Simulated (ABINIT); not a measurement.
# Si: single-point calculation

Si (P6₃/mmc, 4 atoms in the cell), computed with Kohn-Sham DFT of a periodic cell, PBE, PseudoDojo NC SR PBE v0.5 stringent, no spin polarisation (ABINIT 10.8.3).

The structure derives from a Materials Project entry.

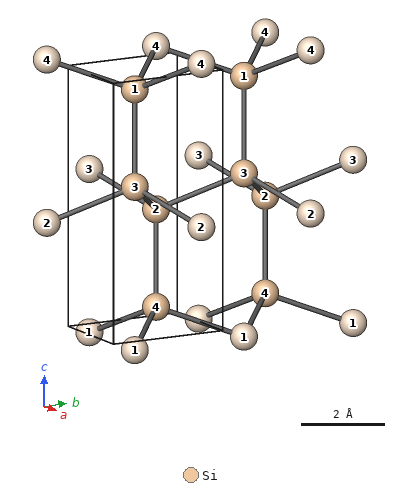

Figure 1. The input geometry (ball-and-stick view of the cell of the calculation, repeated 1 × 2 × 1, seen slightly off an axis; neighbours outside the cell are drawn fainter; atoms are numbered from 1 in the order of the input). An atom can appear more than once, as a periodic image. Near neighbours in the periodic cell (some may lie outside the picture): Si has 4 Si at 2.35 to 2.37 Å.

### Summary

```csv
quantity,value
outcome,converged
space group (tolerance 0.01 Å),P6₃/mmc (194)
electrons treated,16
free energy,−460.5049 eV
Fermi energy,4.753 eV
gap on the k-point mesh,0.42 eV
pressure,1.35 GPa
largest force (length of the vector),0.007 eV/Å
hardware,"1 thread of Arm Neoverse V1, 24 GiB of memory available, shared host"
wall time,17 s
peak memory,0.07 GiB
```

### Input
```
# Pseudopotentials
pp_dirpath "./"
pseudos "Si.upf"

# Structure
acell 3*1.0 Angstrom
rprim
     3.8313174605     0.0000000000     0.0000000000
    -1.9156587303     3.3180182508     0.0000000000
     0.0000000000     0.0000000000     6.3326220002
ntypat 1
znucl 14
natom 4
typat 1 1 1 1
xred
     0.6666666667     0.3333333333     0.9369905000
     0.3333333333     0.6666666667     0.4369905000
     0.6666666667     0.3333333333     0.5630095000
     0.3333333333     0.6666666667     0.0630095000

# Plane-wave basis
ecut 18.0

# k points
kptopt 1
ngkpt 8 8 4
nshiftk 1
shiftk 0.0 0.0 0.0

# Exchange and correlation
ixc 11

# Bands and occupations
nband 12
occopt 3
tsmear 0.05 eV

# SCF cycle
nstep 100
tolvrs 1.0e-10

# Output
iomode 3
prtwf 0
prtden 0
prteig 0
prtebands 0
enunit 2
```

Run as:
```bash
abinit run.abi > log 2>&1
```

### Log
```
.Version 10.8.3 of ABINIT
 Symmetries : space group P6_3/m m c (#194); Bravais hP (primitive hexag.)
================================================================================
 Values of the parameters that define the memory need of the present run
     intxc =       0    ionmov =       0      iscf =       7    lmnmax =       6
     lnmax =       6     mgfft =      48  mpssoang =       3    mqgrid =    3001
     natom =       4  nloc_mem =       1    nspden =       1   nspinor =       1
    nsppol =       1      nsym =      24    n1xccc =    2501    ntypat =       1
    occopt =       3   xclevel =       2
       mpw =        1994          nfft =       43200          nkpt =          30
================================================================================
================================================================================

--------------------------------------------------------------------------------
------------- Echo of variables that govern the present computation ------------
--------------------------------------------------------------------------------
 -outvars: echo values of preprocessed input variables --------
            acell      1.8897261259E+00  1.8897261259E+00  1.8897261259E+00 Bohr
              amu      2.80855000E+01
             ecut      1.80000000E+01 Hartree
           enunit           2
              ixc          11
         kptrlatt        8    0    0      0    8    0      0    0    4
          kptrlen      4.78676850E+01
            natom           4
            nband          12
            ngfft          30      30      48
             nkpt          30
            nstep         100
             nsym          24
           ntypat           1
           occopt           3
           prtden           0
        prtebands           0
           prteig           0
            prtwf           0
            rprim      3.8313174605E+00  0.0000000000E+00  0.0000000000E+00
                      -1.9156587303E+00  3.3180182508E+00  0.0000000000E+00
                       0.0000000000E+00  0.0000000000E+00  6.3326220002E+00
          spgroup         194
           tolvrs      1.00000000E-10
           tsmear      1.83746611E-03 Hartree
            typat      1  1  1  1
           xangst      1.9156587302E+00  1.1060060836E+00  5.9336066543E+00
                      -3.3333085900E-11  2.2120121672E+00  2.7672956542E+00
                       1.9156587302E+00  1.1060060836E+00  3.5653263460E+00
                      -3.3333085900E-11  2.2120121672E+00  3.9901534592E-01
            xcart      3.6200703508E+00  2.0900485916E+00  1.1212891515E+01
                      -6.2990403282E-11  4.1800971832E+00  5.2294308958E+00
                       3.6200703508E+00  2.0900485916E+00  6.7374903435E+00
                      -6.2990403282E-11  4.1800971832E+00  7.5402972383E-01
             xred      6.6666666667E-01  3.3333333333E-01  9.3699050000E-01
                       3.3333333333E-01  6.6666666667E-01  4.3699050000E-01
                       6.6666666667E-01  3.3333333333E-01  5.6300950000E-01
                       3.3333333333E-01  6.6666666667E-01  6.3009500000E-02
            znucl       14.00000

================================================================================

 chkinp: Checking input parameters for consistency.

================================================================================
== DATASET  1 ==================================================================

--- !DatasetInfo
iteration_state: {dtset: 1, }
dimensions: {natom: 4, nkpt: 30, mband: 12, nsppol: 1, nspinor: 1, nspden: 1, mpw: 1994, }
cutoff_energies: {ecut:  18.0, pawecutdg:  -1.0, }
electrons: {nelect:   1.60000000E+01, charge:   0.00000000E+00, occopt:   3.00000000E+00, tsmear:   1.83746611E-03, }
meta: {optdriver: 0, ionmov: 0, optcell: 0, iscf: 7, paral_kgb: 0, }
...

 Exchange-correlation functional for the present dataset will be:
  GGA: Perdew-Burke-Ernzerhof functional - ixc=11
  J.P.Perdew, K.Burke, M.Ernzerhof, PRL 77, 3865 (1996)

 Real(R)+Recip(G) space primitive vectors, cartesian coordinates (Bohr,Bohr^-1):
 R(1)=  7.2401407  0.0000000  0.0000000  G(1)=  0.1381189  0.0797430  0.0000000
 R(2)= -3.6200704  6.2701458  0.0000000  G(2)=  0.0000000  0.1594859  0.0000000
 R(3)=  0.0000000  0.0000000 11.9669212  G(3)=  0.0000000  0.0000000  0.0835637
 Unit cell volume ucvol=  5.4325918E+02 bohr^3
 Angles (23,13,12)=  9.00000000E+01  9.00000000E+01  1.20000000E+02 degrees

 getcut: wavevector=  0.0000  0.0000  0.0000  ngfft=  30  30  48
         ecut(hartree)=     18.000   => boxcut(ratio)=   2.10018

--- Pseudopotential description ------------------------------------------------
- pspini: atom type   1  psp file is ./Si.upf
12 -101130 2 -1 1510                          pspcod,pspxc,lmax,lloc,mmax
     nproj     2     2     2

   5.97965799E+02                                ecore*ucvol(ha*bohr**3)
--------------------------------------------------------------------------------

================================================================================

--- !BeginCycle
iteration_state: {dtset: 1, }
solver: {iscf: 7, nstep: 100, nline: 4, wfoptalg: 0, }
tolerances: {tolvrs: 1.00E-10, }
...

     iter   Etot(hartree)      deltaE(h)  residm     vres2
 ETOT  1  -16.910706694597    -1.691E+01 1.798E-02 1.074E+01
 ETOT  2  -16.923147076220    -1.244E-02 3.461E-03 3.307E-01
 ETOT  3  -16.923241856576    -9.478E-05 1.969E-03 7.684E-03
 ETOT  4  -16.923242919757    -1.063E-06 1.407E-03 6.449E-04
 ETOT  5  -16.923242998451    -7.869E-08 4.145E-04 1.288E-05
 ETOT  6  -16.923242999395    -9.442E-10 1.438E-04 1.863E-07
 ETOT  7  -16.923242999410    -1.464E-11 4.432E-05 3.270E-09
 ETOT  8  -16.923242999410    -4.832E-13 7.464E-05 6.869E-11

 At SCF step    8       vres2   =  6.87E-11 < tolvrs=  1.00E-10 =>converged.

 Cartesian components of stress tensor (hartree/bohr^3)
  sigma(1 1)= -4.61600062E-05  sigma(3 2)=  0.00000000E+00
  sigma(2 2)= -4.61600063E-05  sigma(3 1)=  0.00000000E+00
  sigma(3 3)= -4.50522364E-05  sigma(2 1)=  2.98368511E-14

--- !ResultsGS
iteration_state: {dtset: 1, }
comment   : Summary of ground state results
lattice_vectors:
- [  7.2401407,   0.0000000,   0.0000000, ]
- [ -3.6200704,   6.2701458,   0.0000000, ]
- [  0.0000000,   0.0000000,  11.9669212, ]
lattice_lengths: [   7.24014,    7.24014,   11.96692, ]
lattice_angles: [ 90.000,  90.000, 120.000, ] # degrees, (23, 13, 12)
lattice_volume:   5.4325918E+02
convergence: {deltae: -4.832E-13, res2:  6.869E-11, residm:  7.464E-05, diffor: null, }
etotal    :  -1.69232430E+01
entropy   :   0.00000000E+00
fermie    :   1.74665632E-01
cartesian_stress_tensor: # hartree/bohr^3
- [ -4.61600062E-05,   2.98368511E-14,   0.00000000E+00, ]
- [  2.98368511E-14,  -4.61600063E-05,   0.00000000E+00, ]
- [  0.00000000E+00,   0.00000000E+00,  -4.50522364E-05, ]
pressure_GPa:   1.3472E+00
xred      :
- [  6.6667E-01,   3.3333E-01,   9.3699E-01, Si]
- [  3.3333E-01,   6.6667E-01,   4.3699E-01, Si]
- [  6.6667E-01,   3.3333E-01,   5.6301E-01, Si]
- [  3.3333E-01,   6.6667E-01,   6.3010E-02, Si]
cartesian_forces: # hartree/bohr
- [ -3.71905096E-29,   8.58878029E-29,   1.28031480E-04, ]
- [  1.48762038E-28,   1.50303655E-28,   1.28031480E-04, ]
- [ -1.30166784E-28,   3.22079261E-29,  -1.28031480E-04, ]
- [  1.85952548E-29,  -2.68399384E-28,  -1.28031480E-04, ]
force_length_stats: {min:   1.28031480E-04, max:   1.28031480E-04, mean:   1.28031480E-04, }
...

 Integrated electronic density in atomic spheres:
 ------------------------------------------------
 Atom  Sphere_radius  Integrated_density
    1        2.00000          1.78268692
    2        2.00000          1.78268692
    3        2.00000          1.78268692
    4        2.00000          1.78268692
================================================================================

 ----iterations are completed or convergence reached----

 Mean square residual over all n,k,spin=   48.807E-08; max=  74.642E-06
 reduced coordinates (array xred) for    4 atoms
       0.666666666667      0.333333333333      0.936990500000
       0.333333333333      0.666666666667      0.436990500000
       0.666666666667      0.333333333333      0.563009500000
       0.333333333333      0.666666666667      0.063009500000
 rms dE/dt=  8.8458E-04; max dE/dt=  1.5321E-03; dE/dt below (all hartree)
    1       0.000000000000     -0.000000000000     -0.001532142641
    2      -0.000000000000     -0.000000000000     -0.001532142641
    3       0.000000000000     -0.000000000000      0.001532142641
    4       0.000000000000      0.000000000000      0.001532142641

 cartesian coordinates (angstrom) at end:
    1      1.91565873023333     1.10600608360000     5.93360665427840
    2     -0.00000000003333     2.21201216720000     2.76729565417840
    3      1.91565873023333     1.10600608360000     3.56532634602160
    4     -0.00000000003333     2.21201216720000     0.39901534592160

 cartesian forces (hartree/bohr) at end:
    1     -0.00000000000000     0.00000000000000     0.00012803148034
    2      0.00000000000000     0.00000000000000     0.00012803148034
    3     -0.00000000000000     0.00000000000000    -0.00012803148034
    4      0.00000000000000    -0.00000000000000    -0.00012803148034
 frms,max,avg= 7.3919010E-05 1.2803148E-04   0.000E+00  0.000E+00  0.000E+00 h/b

 cartesian forces (eV/Angstrom) at end:
    1     -0.00000000000000     0.00000000000000     0.00658364342570
    2      0.00000000000000     0.00000000000000     0.00658364342570
    3     -0.00000000000000     0.00000000000000    -0.00658364342570
    4      0.00000000000000    -0.00000000000000    -0.00658364342570
 frms,max,avg= 3.8010683E-03 6.5836434E-03   0.000E+00  0.000E+00  0.000E+00 e/A
 length scales=  1.889726125908  1.889726125908  1.889726125908 bohr
              =  1.000000000000  1.000000000000  1.000000000000 angstroms
 Fermi (or HOMO) energy (hartree) =   0.17467   Average Vxc (hartree)=  -0.34051
 Eigenvalues (hartree) for nkpt=  30  k points:
 kpt#   1, nband= 12, wtk=  0.00391, kpt=  0.0000  0.0000  0.0000 (reduced coord)
  -0.28073   -0.19685   -0.09784    0.11163    0.11163    0.15455    0.16749    0.16749
   0.20505    0.24087    0.24087    0.25322
      occupation numbers for kpt#   1
   2.00000    2.00000    2.00000    2.00000    2.00000    1.99996    1.96051    1.96051
   0.00000    0.00000    0.00000    0.00000
 prteigrs : prtvol=0 or 1, do not print more k-points.

 Fermi (or HOMO) energy (eV) =   4.75289   Average Vxc (eV)=  -9.26571
 Eigenvalues (   eV  ) for nkpt=  30  k points:
 kpt#   1, nband= 12, wtk=  0.00391, kpt=  0.0000  0.0000  0.0000 (reduced coord)
  -7.63906   -5.35648   -2.66245    3.03773    3.03773    4.20556    4.55765    4.55765
   5.57971    6.55434    6.55434    6.89034
 prteigrs : prtvol=0 or 1, do not print more k-points.

--- !EnergyTerms
iteration_state     : {dtset: 1, }
comment             : Components of total free energy in Hartree
kinetic             :  6.12456681326749E+00
hartree             :  1.12131831226368E+00
xc                  : -6.17794834034147E+00
Ewald energy        : -1.67450768243342E+01
psp_core            :  1.10070076488014E+00
local_psp           : -4.65025087307093E+00
non_local_psp       :  2.30345336683613E+00
internal            : -1.69232367804992E+01
'-kT*entropy'       : -6.21891128917066E-06
total_energy        : -1.69232429994105E+01
total_energy_eV     : -4.60504901791553E+02
band_energy         : -4.40221137759754E-01
...

 Cartesian components of stress tensor (hartree/bohr^3)
  sigma(1 1)= -4.61600062E-05  sigma(3 2)=  0.00000000E+00
  sigma(2 2)= -4.61600063E-05  sigma(3 1)=  0.00000000E+00
  sigma(3 3)= -4.50522364E-05  sigma(2 1)=  2.98368511E-14

-Cartesian components of stress tensor (GPa)         [Pressure=  1.3472E+00 GPa]
- sigma(1 1)= -1.35807427E+00  sigma(3 2)=  0.00000000E+00
- sigma(2 2)= -1.35807427E+00  sigma(3 1)=  0.00000000E+00
- sigma(3 3)= -1.32548256E+00  sigma(2 1)=  8.77830467E-10

== END DATASET(S) ==============================================================
================================================================================

 -outvars: echo values of variables after computation  --------
            acell      1.8897261259E+00  1.8897261259E+00  1.8897261259E+00 Bohr
           etotal     -1.6923242999E+01
            fcart     -3.7190509606E-29  8.5887802927E-29  1.2803148034E-04
                       1.4876203842E-28  1.5030365513E-28  1.2803148034E-04
                      -1.3016678362E-28  3.2207926096E-29 -1.2803148034E-04
                       1.8595254803E-29 -2.6839938415E-28 -1.2803148034E-04
            rprim      3.8313174605E+00  0.0000000000E+00  0.0000000000E+00
                      -1.9156587303E+00  3.3180182508E+00  0.0000000000E+00
                       0.0000000000E+00  0.0000000000E+00  6.3326220002E+00
           strten     -4.6160006215E-05 -4.6160006267E-05 -4.5052236398E-05
                       0.0000000000E+00  0.0000000000E+00  2.9836851117E-14
           xangst      1.9156587302E+00  1.1060060836E+00  5.9336066543E+00
                      -3.3333085900E-11  2.2120121672E+00  2.7672956542E+00
                       1.9156587302E+00  1.1060060836E+00  3.5653263460E+00
                      -3.3333085900E-11  2.2120121672E+00  3.9901534592E-01
             xred      6.6666666667E-01  3.3333333333E-01  9.3699050000E-01
                       3.3333333333E-01  6.6666666667E-01  4.3699050000E-01
                       6.6666666667E-01  3.3333333333E-01  5.6300950000E-01
                       3.3333333333E-01  6.6666666667E-01  6.3009500000E-02
 Calculation completed.
```
